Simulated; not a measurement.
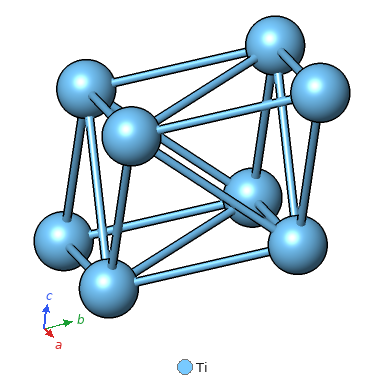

System: Ti, space group Fm-3m (No. 225). The picture shows the cell.

The given structure:
```
CELL_PARAMETERS angstrom
0.00000 2.03000 2.03000
2.03000 0.00000 2.03000
2.03000 2.03000 0.00000
ATOMIC_POSITIONS crystal
Ti 0.00000 0.00000 0.00000
```

Method: biaxial strain in the xy plane and strain along z of a crystal, fractional coordinates fixed, by plane-wave density functional theory with PAW datasets, free energies less that of the undisturbed cell, pressure positive in compression. Level: r2SCAN, no spin polarisation.

wave cutoff 500 eV; k mesh 20×20×20; occupations Gaussian; smearing width 0.15 eV; k shift (0, 0, 0) (mesh steps); start as given.

Describe the result: the map of the energy change and pressure over strain zz and strain xx = yy. The grid: strain zz −0.05, −0.025, 0, 0.025, 0.05 ; strain xx = yy −0.05, −0.025, 0, 0.025, 0.05.

At the origin a neighbouring grid point lies 7 meV/atom lower, so the given structure isn't at the minimum of this landscape. The energy change is least, −7 meV/atom, at strain zz of 0 and strain xx = yy of 0.025 (and at symmetry-related or equal points), and largest, 229 meV/atom, at strain zz of −0.05 and strain xx = yy of −0.05. Near the origin the softest direction lies along strain zz, turned by about 25° so that strain xx = yy takes the opposite sign; the curvature across the valley is 13.8 times that along it. The pressure is least, −10.13 GPa, at strain zz of 0.05 and strain xx = yy of 0.05, and largest, 28.76 GPa, at strain zz of −0.05 and strain xx = yy of −0.05.

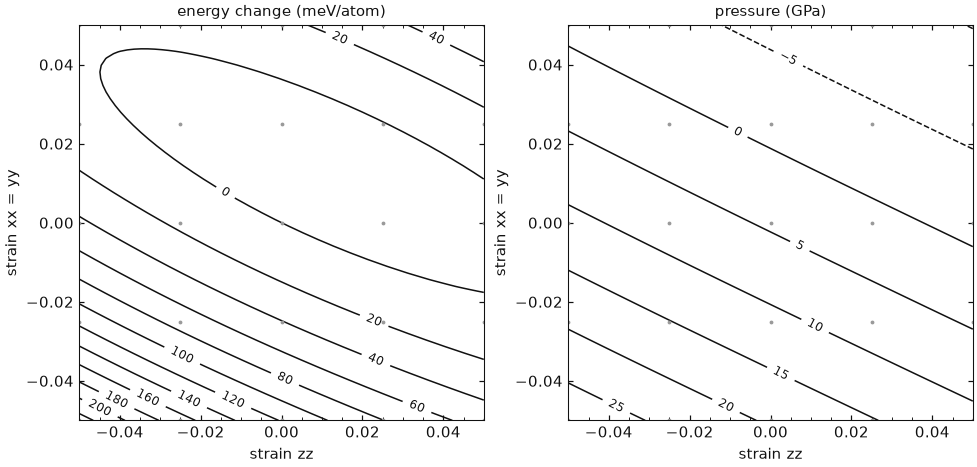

Note: reference crystal is not relaxed.

Cost: 25 of the runs behind this (r2SCAN single point) needed 5.5 to 20 s of wall time each (median 14 s), on one thread of Arm Neoverse V1 or Arm Neoverse V2. Launch command: `dft run input.yaml --threads 1 --pin off --max-ram 2560MiB --backend cpu --events-out ev --progress --plain --runs-dir out`. The hosts were shared, so the times are rough. The program was a development build.
